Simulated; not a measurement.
## Energy of C along an even scaling of the cell

System: C (8 atoms in the cell).
Method: DFT PBE, scalar-relativistic, plane waves, PAW, PAW set soft_1, no spin polarisation.

The 7 runs differ only in the geometry, by an even scaling of the cell at fixed fractional positions. The structure derives from an entry of the Crystallography Open Database.

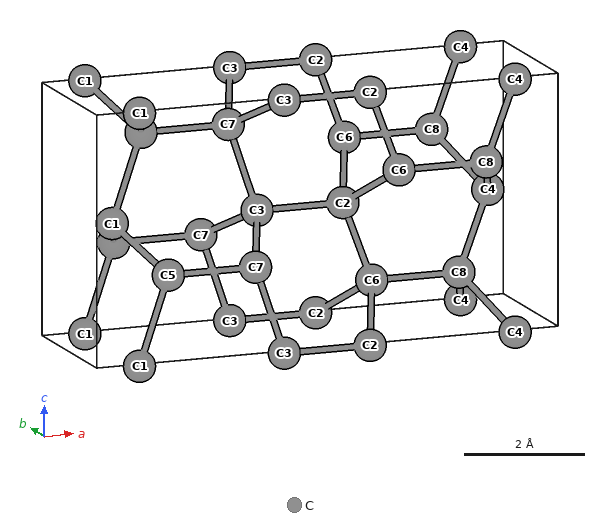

Figure 1. The structure of run 4 (ball-and-stick view of the cell 2 times as large as that of the calculation, set on its symmetry axes, seen slightly off an axis; atoms are numbered from 1 in the order of the input).

### Input of run 4
```yaml
crystal:
  lattice:
    - [2.5180642186, 0.0, 0.0]
    - [-1.2590321093, 2.1807075817, 0.0]
    - [0.0, 0.0, 8.3046919353]
  atoms:
    - { symbol: C, position: [-0.0082542016, -0.0165084032, 0.0929732494] }
    - { symbol: C, position: [-0.0082542016, -0.0165084032, 0.5929732494] }
    - { symbol: C, position: [-0.0082542016, -0.0165084032, 0.4070267506] }
    - { symbol: C, position: [-0.0082542016, -0.0165084032, 0.9070267506] }
    - { symbol: C, position: [0.3415875349, 0.6831750699, 0.1555299995] }
    - { symbol: C, position: [0.6749208683, 0.3498417365, 0.6555299995] }
    - { symbol: C, position: [0.3415875349, 0.6831750699, 0.3444700005] }
    - { symbol: C, position: [0.6749208683, 0.3498417365, 0.8444700005] }
basis:
  ecutwfc: 520.0
kpoints:
  mp_grid: { grid: [12, 12, 4] }
hamiltonian:
  xc: pbe
  pseudopotentials: { kind: paw, paw: { folder: soft_1 } }
scf:
  occupations: { method: gaussian, width: 0.05 }
output:
  forces: true
  stress: true
  eigenvalues: true
```

Command:
```bash
dft run input.yaml --threads 2 --pin off --max-ram 4096MiB --backend cpu --events-out ev --progress --plain --runs-dir out
```

Lattice vectors (Å) and fractional positions of run 4:
```
   2.518064    0.000000    0.000000
  -1.259032    2.180708    0.000000
   0.000000    0.000000    8.304692
C  -0.008254 -0.016508  0.092973
C  -0.008254 -0.016508  0.592973
C  -0.008254 -0.016508  0.407027
C  -0.008254 -0.016508  0.907027
C   0.341588  0.683175  0.155530
C   0.674921  0.349842  0.655530
C   0.341588  0.683175  0.344470
C   0.674921  0.349842  0.844470
```

Run 5 differs from it as follows:
```diff
-    - [2.5180642186, 0.0, 0.0]
-    - [-1.2590321093, 2.1807075817, 0.0]
-    - [0.0, 0.0, 8.3046919353]
+    - [2.5389641516, 0.0, 0.0]
+    - [-1.2694820758, 2.1988074546, 0.0]
+    - [0.0, 0.0, 8.3736208784]
```

### Results, with one run withheld

```tsv
run	volume per atom (Å³)	free energy per atom, from the lowest run given (meV)	pressure (GPa)	gap on the mesh (eV)
1	5.283	52.11	40.24	4.09
2	5.419	23.97	26.28	4.03
3	5.560	6.70	13.47	3.98
4	5.700	0.00	2.01	3.92
5	5.843	?	?	?
6	5.991	15.07	−17.84	3.81
7	6.139	35.51	−26.27	3.76
```

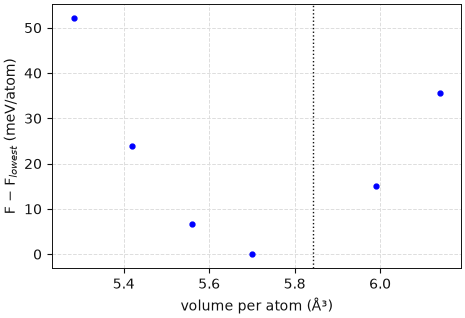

Figure 2. Free energy per atom of the runs given; the dotted line marks run 5.

Estimate the energy of run 5 from the others.

A cubic polynomial in V^(−2/3) (the Birch–Murnaghan form), fitted to the 6 runs given, misses them by at most 0.04 meV per atom. With x = V^(−2/3) − 0.31454 Å⁻², it reads F = 0.64616 + 751.53 x + 1.7639e+05 x² − 85443 x³ (meV per atom). At run 5 it gives 2.91 meV per atom, and the run itself gives 2.93. The slope of the fit gives a pressure −dF/dV of −8.32 GPa there, and the run prints −8.37 GPa. The two needn't agree exactly: the fit is approximate, and the printed stress carries an error of its own. The fit has its minimum at 5.727 Å³ per atom, where V d²F/dV² gives 429 GPa. Cell shape and fractional positions are held, so this is the stiffness under even scaling; the relaxed bulk modulus wasn't computed. The gap on the mesh goes, without turning, from 4.09 eV in run 1 to 3.76 eV in run 7; run 5 has 3.87 eV. These are gaps of this functional on this mesh, which can miss the band edges; they aren't the measured gap.

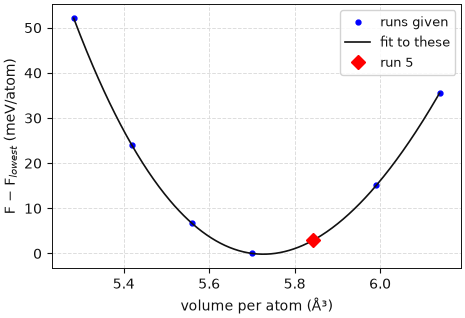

Figure 3. The fit and the withheld run.

### Output, shortened to warnings, some set-up lines, iterations and results (run 5)
```
Basis set: ecut = 520 eV, 1279 PW (Γ), exchange–correlation on 40×40×128 points (8 copies of the dense FFT grid, shifted against one another)
Symmetry: 4 space group operations
k-points: 129 of 576 (time reversal used)
Initial density: superposition of atomic densities (chi_scale 0.1, normalization cell)
[...]
SCF iter   1: F=—  HF=-2008.109905 eV  |F-HF|=—  |Δ(HF+E_count)|=         —  Δρ=1.33e-1  dr2=5.82e0  ethr=3.10e-3  ⟨swp⟩=6.0  Hψ=14385  notcnv=0  defer=9
SCF iter   2: F=—  HF=-2006.281577 eV  |F-HF|=—  |Δ(HF+E_count)|=    1.83e0  Δρ=5.54e-2  dr2=9.27e-1  ethr=3.10e-3  ⟨swp⟩=2.7  Hψ=7212  notcnv=0  defer=345
SCF iter   3: F=—  HF=-2006.050301 eV  |F-HF|=—  |Δ(HF+E_count)|=   2.31e-1  Δρ=4.84e-3  dr2=3.91e-3  ethr=2.90e-3  ⟨swp⟩=3.0  Hψ=5475  notcnv=0  defer=345
SCF iter   4: F=—  HF=-2006.052359 eV  |F-HF|=—  |Δ(HF+E_count)|=   2.06e-3  Δρ=5.21e-4  dr2=2.46e-4  ethr=1.22e-5  ⟨swp⟩=2.7  Hψ=4875  notcnv=0  defer=216
SCF iter   5: F=—  HF=-2006.052299 eV  |F-HF|=—  |Δ(HF+E_count)|=   5.98e-5  Δρ=1.71e-4  dr2=6.90e-6  ethr=7.69e-7  ⟨swp⟩=2.0  Hψ=4157  notcnv=0  defer=216
SCF iter   6: F=—  HF=-2006.052307 eV  |F-HF|=—  |Δ(HF+E_count)|=   7.19e-6  Δρ=4.45e-5  dr2=2.62e-7  ethr=2.16e-8  ⟨swp⟩=2.1  Hψ=4841  notcnv=0  defer=216
SCF iter   7: F=-2006.052307 eV  HF=-2006.052307 eV  |F-HF|=3.41e-9  |Δ(HF+E_count)|=   5.65e-7  Δρ=6.98e-6  dr2=1.66e-8  ethr=3.13e-10  ⟨swp⟩=10.4  Hψ=14740  notcnv=0
SCF 1 converged in 7 iterations: F = -2006.052307 eV  dr2 = 1.66e-8
SCF converged after 7 iterations
Free energy (F): -2006.052307 eV
Harris-Foulkes:  -2006.052307 eV  (|F-HF|=3.41e-9)
Internal energy: -2006.052307 eV  (E = F + TS)
E sigma→0 (E₀):  -2006.052307 eV
Fermi energy:    15.219784 eV
--- Per-component energies (eV) ---
  E_band       = 127.998457
  E_kinetic    = 711.344678
  E_local      = -454.819182  (includes V_loc(G=0)·N_el)
  E_nonlocal   = 183.059406
  E_hartree    = 108.973972
  E_xc         = -379.684225
  E_vxc        = -468.761166  (∫ρ·V_xc dr)
  E_paw        = -799.087895  (= ΣΔE_a)
  E_vpaw       = -60.772718  (= ΣTr[D̂ρ^β])
  E_aug_tail   = 0.000013  (compensation charges beyond the density's cutoff)
  E_ewald      = -1375.839074
  E_smearing   = -0.000000  (= −TS)
  E_closure    = 0.000000  (closes the sum)
  Σ components = -2006.052307   (vs F -2006.052307, Δ=0.00e0)
--- Forces (eV/Å), atoms counted from 1 ---
  atom   1  C     -0.00000000     1.93499438    -0.14952028
  atom   2  C     -0.00000000     2.32861418    -0.17268137
  atom   3  C     -0.00000000     1.93499438     0.14952028
  atom   4  C     -0.00000000     2.32861418     0.17268137
  atom   5  C      0.00000000    -1.93751038     0.14568399
  atom   6  C     -0.00000000    -2.32611969     0.16840792
  atom   7  C      0.00000000    -1.93751038    -0.14568399
  atom   8  C     -0.00000000    -2.32611969    -0.16840792
  max |Σ_I F_I| component: 4.30e-5 eV/Å
--- Stress (GPa, compression-positive) ---
       -8.894490       0.000000       0.000000
        0.000000      -7.004631       0.000000
        0.000000       0.000000      -9.210027
  P = ⅓ Tr σ = -8.3697 GPa (-83.697 kbar)
```

Timing: 7 timed runs behind this (PBE single point; inputs of 8 atoms) needed 15 to 18 s of wall time each (median 16 s), on 2 threads of Arm Neoverse N1. The hosts were shared, and the program was a development build.
